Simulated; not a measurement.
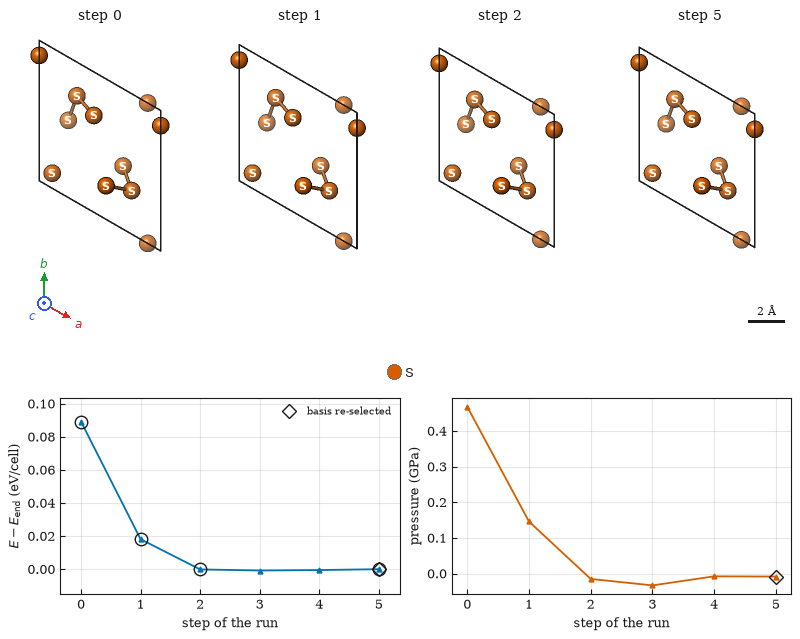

Frames of a relaxation of a crystal of S (set up in P3_221), marked on the history of the run. A ball-and-stick model of the cell of the calculation, seen along the c axis.

Level of theory: DFT PBE+D3(BJ), scalar-relativistic, plane waves, PAW.

Input
```yaml
crystal:
  lattice:
    - [7.8483716206, 0.0, 0.0]
    - [-3.9241858103, 6.7968892018, 0.0]
    - [0.0, 0.0, 4.37184727]
  atoms:
    - { symbol: S, position: [0.10746981, 0.10746981, 0.5] }
    - { symbol: S, position: [0.44970978, 0.68978987, 0.73359435] }
    - { symbol: S, position: [0.68978987, 0.44970978, 0.26640565] }
    - { symbol: S, position: [0.89253019, 0.0, 0.16666667] }
    - { symbol: S, position: [0.24008009, 0.55029022, 0.06692768] }
    - { symbol: S, position: [0.31021013, 0.75991991, 0.40026102] }
    - { symbol: S, position: [0.55029022, 0.24008009, 0.93307232] }
    - { symbol: S, position: [0.75991991, 0.31021013, 0.59973898] }
    - { symbol: S, position: [0.0, 0.89253019, 0.83333333] }
basis:
  ecutwfc: 420
kpoints:
  mp_grid: { grid: [6, 6, 6] }
hamiltonian:
  xc: pbe
  dispersion: d3bj
scf:
  occupations: { method: gaussian, width: 0.02 }
output:
  forces: true
  stress: true
  eigenvalues: true
  write_density: true
  write_potential: true
  elf: true
  volumetric_format: npy
relax:
  adjacent_minimum: "off"
  f_tol: 0.02
  max_steps: 70
  cell: { stress_tol: 0.1 }
```

Command:
```bash
dft run input.yaml --threads 2 --pin off --max-ram 5120MiB --backend cpu --events-out ev --progress --plain --runs-dir out
```

What happens along the run?

The energy falls by 89.2 meV per cell of the calculation in 4 accepted moves (5 points after the start). Largest force component: 0.37 eV/Å at the start, 0.0098 eV/Å at the end. The pressure goes from 0.47 to −0.01 GPa. At 1 point the geometry stayed and the basis and grid were re-selected for the new cell (energy shift of 0.5 meV per cell of the calculation at most each time). The largest moves relative to the cell, 0.056 Å, are those of S1, S4 and S9. S1 goes along [1 1 0]. The drawn cell changes as follows: a = b 7.848 → 7.464 Å (−4.9 %), c 4.372 → 4.379 Å (+0.2 %); the volume changes by −9.4 %. Among the contacts that change: S1–S4 2.063 → 2.083 Å, S2–S5 2.056 → 2.071 Å. The space group stays P3_221 (No. 154). Energy changes below include the shifts from bases selected anew. From step 0 to 1: S atoms move most (0.04 Å), volume −6.8 %, energy −71.1 meV per cell of the calculation. From step 1 to 2: S atoms move most (0.02 Å), volume −3.9 %, energy −18.3 meV per cell of the calculation. From step 2 to 5: S atoms move most (0.02 Å), volume +1.1 %, energy +0.1 meV per cell of the calculation.

Run time: the PBE+D3(BJ) cell relaxation behind this (9 atoms in its input) took 81 s on 2 threads of Arm Neoverse V1, with a peak memory of 0.55 GiB. The host was shared, and the program was a development build.
